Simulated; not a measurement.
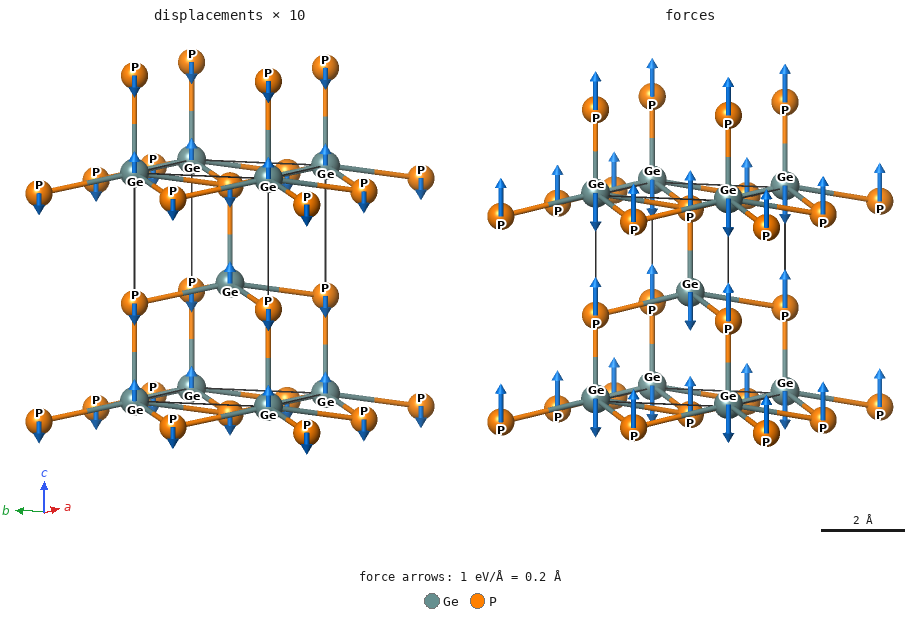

Left: a symmetric starting cell of GeP, with blue arrows for the displacements applied to it (without the part that the change of the cell carries along). Right: the displaced structure with the computed forces. Besides, the cell is strained by −9.8 % along c and −0.8 % across it (volume −11.2 %). The picture is a ball-and-stick view of the conventional cell (2 times the calculation's cell), seen from a free direction. Lengths and directions refer to the drawn axes.

The calculation used DFT PBE, scalar-relativistic, plane waves, PAW. (plane-wave cutoff 420 eV; k-point mesh 16 × 16 × 16; occupations gaussian; smearing width 0.1 eV; no spin polarisation)

**Describe the distortion and the response.**

Atoms are displaced by 0.05 Å relative to the cell: Ge 0.05 Å along +c, P 0.05 Å along −c. No relaxation follows. The starting cell wasn't computed here and needn't be at equilibrium, so pressure and forces aren't due to the change alone. Some distances before and after: Ge–P 2.383 → 2.042 Å, Ge–P 2.539 → 2.531 Å. The space group stays I4mm (No. 107). The pressure is 26.2 GPa (not all of it need come from the change, since the unchanged cell can be under pressure at this level too). The principal stresses (compression positive) are 68.2 GPa along c and 5.2 GPa across it. The largest forces, 4.7 eV/Å, act on Ge and P; on the P atom it points along +c. The forces point straight back along the displacements (cosine −1.00).

The PBE single point behind this (2 atoms in its input) took 18 s of wall time on one thread (processor not recorded). Command: `dft run input.yaml --threads 1 --pin off --max-ram 1331MiB --backend cpu --events-out ev --progress --plain --runs-dir out`. The program was a development build.
